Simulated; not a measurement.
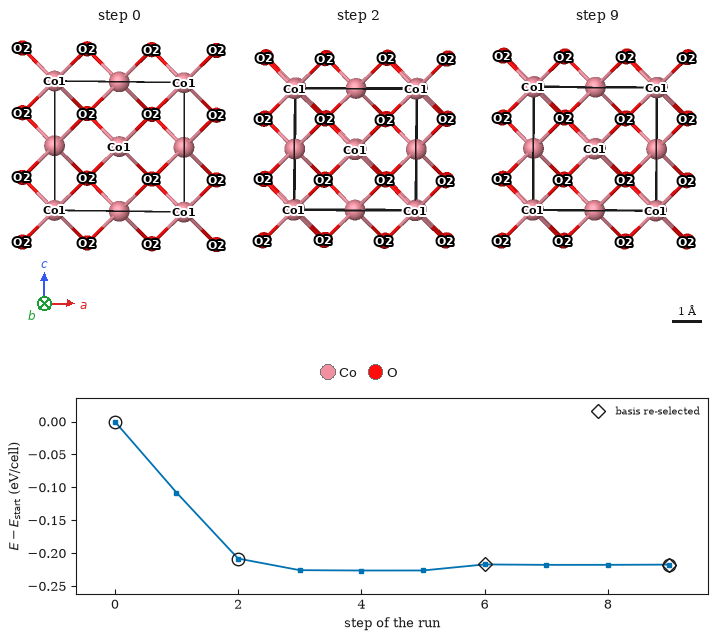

Frames of a relaxation of a crystal of CoO (set up in R3m), marked on the history of the run. The picture is a ball-and-stick view of the larger cell on standard axes (4 times the calculation's cell), seen along the b axis.

The run lets cell and atoms move.

Method: Kohn-Sham DFT of a periodic cell, LDA, built-in PAW.

Input file:
```yaml
crystal:
  lattice:
    - [1.6022198417, 0.9250420569, 2.5664708903]
    - [-1.6022198417, 0.9250420569, 2.5664708903]
    - [0.0, -1.8500841138, 2.5664708903]
  atoms:
    - { symbol: Co, position: [0.99897832, 0.99897832, 0.99897832], spin: 2.0 }
    - { symbol: O, position: [0.75102103, 0.75102103, 0.75102103] }
hamiltonian:
  xc: lda
  pseudopotentials: { kind: paw }
magnetization:
  spin_polarized: true
kpoints:
  mp_grid: { grid: [10, 10, 10] }
scf:
  occupations: { method: fermi_dirac, width: 0.05 }
output:
  forces: true
  stress: true
  eigenvalues: true
relax:
  f_tol: 0.01
  max_steps: 40
  cell: { stress_tol: 0.05 }
```

Command:
```bash
dft run input.yaml --threads 2 --pin off --max-ram 5632MiB --backend cpu --events-out ev --progress --plain --runs-dir out
```

Describe the path.

The largest moves relative to the cell, 0.008 Å, are those of Co1 and O2. Co1 goes along [1 1 1]. Largest moves by element: Co 0.008 Å, O 0.008 Å. Cell: a = b = c 4.503 → 4.285 Å (−4.9 %), α 90.7° → 90.0°, β 90.7° → 90.0°, γ 90.7° → 90.0°. Volume −13.8 %. Some distances before and after: Co1–O2 1.963 → 1.855 Å, Co1–O2 (another image) 1.909 → 1.855 Å. The space group (tolerance 0.01 Å) goes from R3m (No. 160) to F-43m (No. 216). The energy falls by 0.217 eV per cell of the calculation in 7 accepted moves (9 points after the start). Largest force component: 0.19 eV/Å at the start, under 0.0001 eV/Å at the end. Pressure: −15.85 GPa at the start and −0.02 GPa at the end. The SCF was repeated twice at an unchanged geometry on a basis and grid sized afresh for the cell, which shifted the energy by 9.2 meV per cell of the calculation at most. Energy changes below include the shifts from bases selected anew. From step 0 to 2: volume −17.0 %, energy −0.208 eV per cell of the calculation. From step 2 to 9: volume +3.8 %, energy −9.2 meV per cell of the calculation.

```json
{"step": "0", "E − E(0), meV/atom": "0.00", "largest force component, eV/Å": "0.1900", "pressure, GPa": "-15.85", "volume, Å³/atom": "11.411", "note": ""}
{"step": "1", "E − E(0), meV/atom": "-53.89", "largest force component, eV/Å": "0.1865", "pressure, GPa": "-12.60", "volume, Å³/atom": "10.847", "note": ""}
{"step": "2", "E − E(0), meV/atom": "-104.05", "largest force component, eV/Å": "0.0466", "pressure, GPa": "9.63", "volume, Å³/atom": "9.471", "note": ""}
{"step": "3", "E − E(0), meV/atom": "-112.88", "largest force component, eV/Å": "0.0109", "pressure, GPa": "-0.60", "volume, Å³/atom": "9.894", "note": ""}
{"step": "4", "E − E(0), meV/atom": "-113.13", "largest force component, eV/Å": "0.0001", "pressure, GPa": "0.05", "volume, Å³/atom": "9.864", "note": ""}
{"step": "5", "E − E(0), meV/atom": "-113.11", "largest force component, eV/Å": "0.0000", "pressure, GPa": "0.00", "volume, Å³/atom": "9.866", "note": ""}
{"step": "6", "E − E(0), meV/atom": "-108.52", "largest force component, eV/Å": "0.0002", "pressure, GPa": "-0.78", "volume, Å³/atom": "9.866", "note": "same geometry, new basis"}
{"step": "7", "E − E(0), meV/atom": "-108.84", "largest force component, eV/Å": "0.0000", "pressure, GPa": "0.05", "volume, Å³/atom": "9.830", "note": ""}
{"step": "8", "E − E(0), meV/atom": "-108.83", "largest force component, eV/Å": "0.0001", "pressure, GPa": "0.00", "volume, Å³/atom": "9.832", "note": ""}
{"step": "9", "E − E(0), meV/atom": "-108.66", "largest force component, eV/Å": "0.0000", "pressure, GPa": "-0.02", "volume, Å³/atom": "9.832", "note": "same geometry, new basis"}
```

Limits of the set-up: only the magnetic order of this start and cell was tried (total moment 1.6 μB per cell).

Time and hardware: the LDA cell relaxation behind this (2 atoms in its input) took 52 s (wall time) on 2 threads of Arm Neoverse V2, with a peak memory of 0.38 GiB. The host was shared, and the program was a development build.
